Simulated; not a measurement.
System: ZnO, space group F-43m (No. 216).

Starting cell:
```yaml
crystal:
  lattice:
    - [0.00000, 2.31450, 2.31450]
    - [2.31450, 0.00000, 2.31450]
    - [2.31450, 2.31450, 0.00000]
  atoms:
    - { symbol: Zn, position: [0.00000, 0.00000, 0.00000] }
    - { symbol: O, position: [0.75000, 0.75000, 0.75000] }
```

How it was computed, with an electronic-structure code: deformation of a crystal at fixed volume, lengths along the axis scaled against those across it, fractional coordinates fixed, by plane-wave density functional theory with PAW datasets, free energies less that of the undisturbed cell, pressure positive in compression; scalar-relativistic. Level: r2SCAN, no spin polarisation.

```tsv
setting	value
wave cutoff	500 eV
k mesh	12×12×12
occupations	Gaussian
smearing width	0.05 eV
k shift	(0, 0, 0) (mesh steps)
start	as given
path	tetragonal
axis direction	(0, 0, 1) (Cartesian unit vector)
```

Predict the energy change, pressure and gap on the k mesh against relative axial ratio. The relative axial ratio takes the values 0.707, 0.780, 0.850, 0.920, 1.000, 1.100, 1.200, 1.300, 1.414.

The energy change is 107 meV/atom at relative axial ratio 0.707 and 264 meV/atom at 1.414; the lowest computed point is at relative axial ratio 1.000 (0 meV/atom). The pressure goes from −13.090 GPa at relative axial ratio 0.707 to −12.936 GPa at 1.414, not monotonically, with a high of −6.706 GPa at 1.000. The gap on the k mesh stays open and runs from 0.828 eV at relative axial ratio 0.707 to 0.305 eV at 1.414, with its largest value, 1.057 eV, at 1.000.

| axial ratio relative to the start | energy change (meV/atom) | pressure (GPa) | gap on the k mesh (eV) |
| --- | --- | --- | --- |
| 0.707 | 107 | −13.090 | 0.828 |
| 0.780 | 57 | −10.215 | 0.872 |
| 0.850 | 26 | −8.277 | 0.895 |
| 0.920 | 7 | −7.132 | 0.946 |
| 1.000 | 0 | −6.706 | 1.057 |
| 1.100 | 13 | −7.269 | 0.970 |
| 1.200 | 55 | −8.709 | 0.854 |
| 1.300 | 132 | −10.633 | 0.664 |
| 1.414 | 264 | −12.936 | 0.305 |

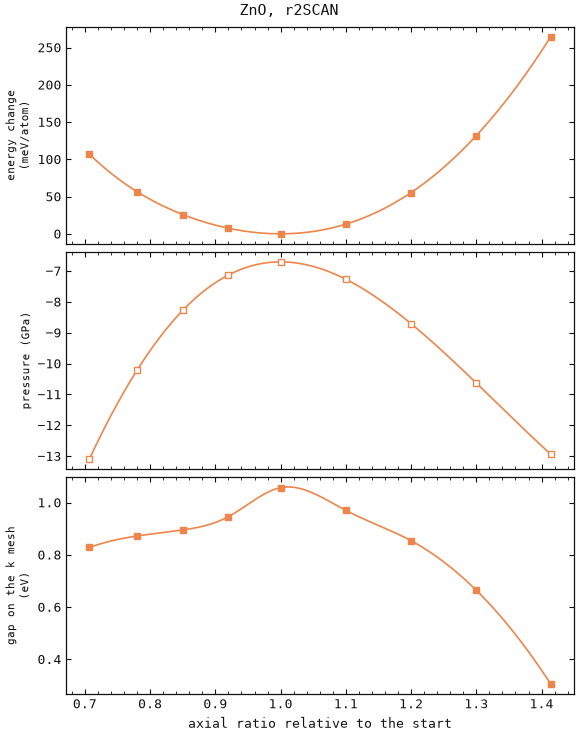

Caveats: reference crystal is not relaxed.

Run times: 9 of the runs behind this (r2SCAN single point; inputs of 2 atoms) took 4.3 to 11 s of wall time each (median 9.6 s), on one thread (processor not recorded). The program was a development build.
